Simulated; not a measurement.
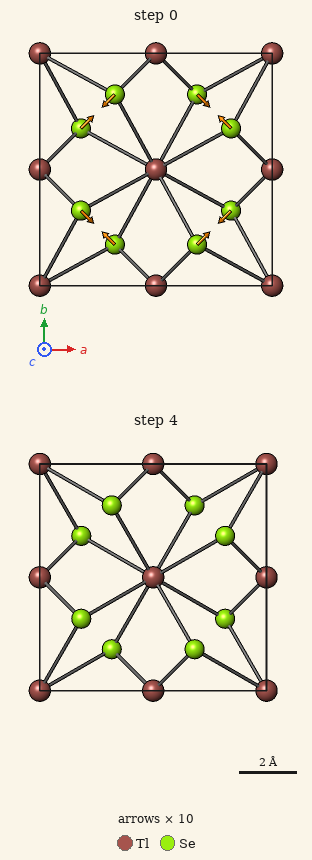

The structure of crystalline TlSe (built on the database structure type) before (top) and after (bottom) a relaxation, at one scale. The orange arrows give the displacements (the part carried along by the change of the cell is left out), 10 times their true length.

The picture is a ball-and-stick view of the conventional cell (2 times the calculation's cell), seen along the c axis. Lengths and directions refer to the drawn axes.

Theory: DFT, PBEsol, plane waves, PAW.

Input
```yaml
crystal:
  lattice:
    - [-4.0770894594, 4.0770894594, 3.5394124878]
    - [4.0770894594, -4.0770894594, 3.5394124878]
    - [4.0770894594, 4.0770894594, -3.5394124878]
  atoms:
    - { symbol: Tl, position: [0.75, 0.75, 0.0] }
    - { symbol: Tl, position: [0.25, 0.25, 0.0] }
    - { symbol: Tl, position: [0.75, 0.25, 0.5] }
    - { symbol: Tl, position: [0.25, 0.75, 0.5] }
    - { symbol: Se, position: [0.17681738, 0.67681739, 0.85363477] }
    - { symbol: Se, position: [0.32318262, 0.17681738, 0.5] }
    - { symbol: Se, position: [0.67681738, 0.82318262, 0.5] }
    - { symbol: Se, position: [0.82318262, 0.32318261, 0.14636523] }
kpoints:
  mp_grid: { grid: [4, 4, 4] }
hamiltonian:
  xc: pbesol
scf:
  occupations: { method: fermi_dirac, width: 0.03 }
relax:
  f_tol: 0.01
  cell: {}
  max_steps: 120
```

Run as
```bash
dft run input.yaml --threads 2 --pin off --max-ram 18432MiB --backend cpu --events-out ev --progress --plain --runs-dir out
```

### Describe what moved and what it gained.

After 3 accepted moves (4 points after the start) the energy has fallen by 9.5 meV per atom. Largest force component: 0.035 eV/Å at the start, 0.006 eV/Å at the end. Pressure: −1.41 GPa at the start and 0.02 GPa at the end. At 1 point the geometry stayed and the basis and grid were re-selected for the new cell (energy shift of 0.3 meV per atom at most each time). The largest moves relative to the cell, 0.067 Å, are those of Se5, Se6, Se7 and Se8. Se7 goes along [−1 1 0]. Tl stays in place. Cell: a = b 8.154 → 7.957 Å (−2.4 %), c 7.079 → 6.966 Å (−1.6 %). Volume −6.3 %. Among the contacts that change: Tl1–Se5 3.486 → 3.394 Å, Tl3–Se5 2.700 → 2.695 Å. The space group stays I4/mcm (No. 140).

Cost: the PBEsol relaxation behind this (8 atoms in its input) took 18 s on 2 threads of AMD EPYC 7R13 (Zen 3), with a peak memory of 0.79 GiB. The host was shared, and the program was a development build.
